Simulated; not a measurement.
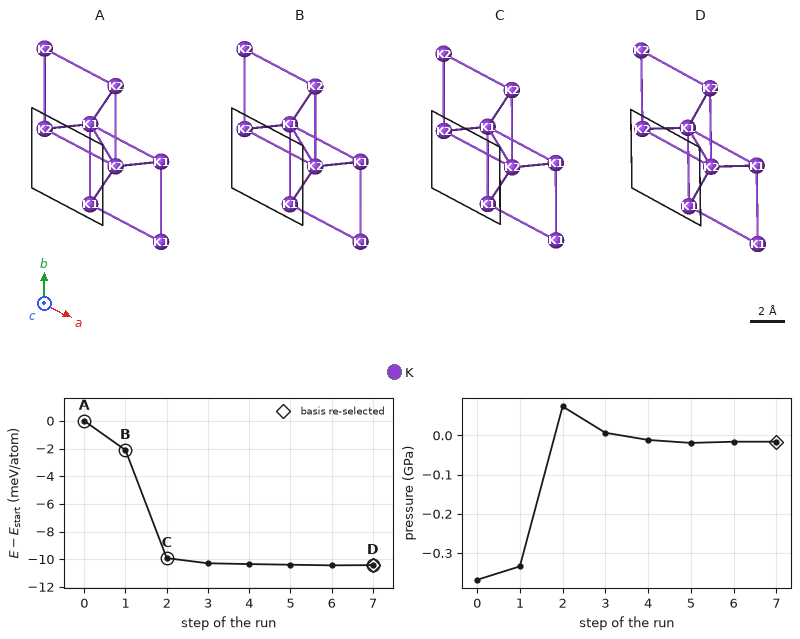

Frames of a relaxation of solid K (set up in Cmcm), marked on the history of the run. The picture is a ball-and-stick view of the cell of the calculation, repeated 2 × 2 × 1 with one cell outlined, seen along the c axis.

These are results of an electronic-structure code, DFT PBE+D3(BJ), scalar-relativistic, plane waves, PAW, not measurements.

The input:
```yaml
crystal:
  lattice:
    - [2.43796235, -4.04761045, 0.0]
    - [2.43796235, 4.04761045, 0.0]
    - [0.0, 0.0, 7.81179801]
  atoms:
    - { symbol: K, position: [0.82061302, 0.17938698, 0.25] }
    - { symbol: K, position: [0.17938698, 0.82061302, 0.75] }
basis:
  ecutwfc: 420
kpoints:
  mp_grid: { grid: [10, 10, 6] }
hamiltonian:
  xc: pbe
  dispersion: d3bj
scf:
  occupations: { method: gaussian, width: 0.1 }
output:
  forces: true
  stress: true
  eigenvalues: true
  write_density: true
  write_potential: true
  elf: true
  volumetric_format: npy
relax:
  adjacent_minimum: "off"
  f_tol: 0.005
  max_steps: 80
  cell: { stress_tol: 0.05 }
```

Launched with:
```bash
dft run input.yaml --threads 1 --pin off --max-ram 2560MiB --backend cpu --events-out ev --progress --plain --runs-dir out
```

Describe the path.

After 6 accepted moves (7 points after the start) the energy has fallen by 10.4 meV per atom. Largest force component: 0.0017 eV/Å at the start, 0.0014 eV/Å at the end. The pressure goes from −0.37 to −0.02 GPa. The SCF was repeated once at an unchanged geometry on a basis and grid sized afresh for the cell, which shifted the energy by less than 0.05 meV per atom at most. The largest moves relative to the cell, 0.097 Å, are those of K1 and K2. K1 goes along [1 −1 0]. Cell: a = b 4.725 → 4.621 Å (−2.2 %), c 7.812 → 7.478 Å (−4.3 %), γ 117.9° → 119.7°. Volume −10.0 %. Among the contacts that change: K1–K2 4.867 → 4.595 Å, K1–K2 (another image) 4.744 → 4.596 Å, K1–K1 4.725 → 4.621 Å. The space group, which depends on the tolerance, stays Cmcm (No. 63). Energy changes below include the shifts from bases selected anew. From step 0 to 1: volume −1.2 %, energy −2.1 meV per atom. From step 1 to 2: volume −10.8 %, energy −7.8 meV per atom. From step 2 to 7: K atoms move most (0.09 Å), volume +2.2 %, energy −0.5 meV per atom.

```csv
step,"E − E(0), meV/atom","largest force component, eV/Å","pressure, GPa","volume, Å³/atom",note
0,0.00,0.0017,-0.37,77.086,
1,-2.11,0.0018,-0.33,76.132,
2,-9.92,0.0029,0.07,67.886,
3,-10.29,0.0020,0.01,68.972,
4,-10.35,0.0012,-0.01,69.285,
5,-10.40,0.0001,-0.02,69.418,
6,-10.44,0.0014,-0.02,69.368,
7,-10.42,0.0014,-0.02,69.368,"same geometry, new basis"
```

A run of the PBE+D3(BJ) cell relaxation behind this (2 atoms in its input) took 1.8 min of wall time on one thread of Arm Neoverse V2. The host was shared with other jobs. The program was a development build.
